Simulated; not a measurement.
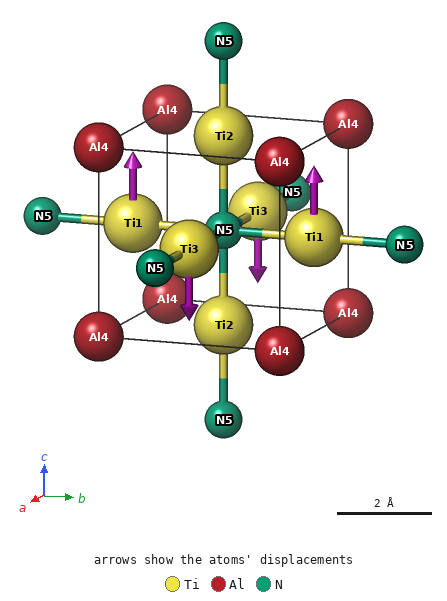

One vibrational mode of solid Ti₃AlN at the zone centre. The purple arrows give the relative displacements of the atoms. A ball-and-stick model of the cell of the calculation, seen slightly off an axis. Only the shorter bonds are drawn.

All numbers below come from DFT PBE, scalar-relativistic, plane waves, PAW. Set-up: plane-wave cutoff 420 eV; k-point mesh 10 × 10 × 10; occupations fermi dirac; smearing width 0.15 eV; no spin polarisation.

The frequencies depend somewhat on the k-mesh and the smearing.

### Describe the mode and give its frequency.

This is the T₂u mode (triply degenerate; one member of the set is drawn) at 252 cm⁻¹, optical level 2 of 4, counted from below, silent by symmetry (neither infrared- nor Raman-active). The Al and N atoms stay at rest; all motion is along c; atoms of one kind move against one another, with no net shift of their sublattice.

Run time: the PBE phonon run behind this needed 5.1 min on one thread of AMD EPYC 9R45 (Zen 5), with a peak memory of 1.5 GiB. Command: `dft run input.yaml --threads 1 --pin off --max-ram 2560MiB --backend cpu --events-out ev --progress --plain --runs-dir out`. The host was shared, and the program was a development build.
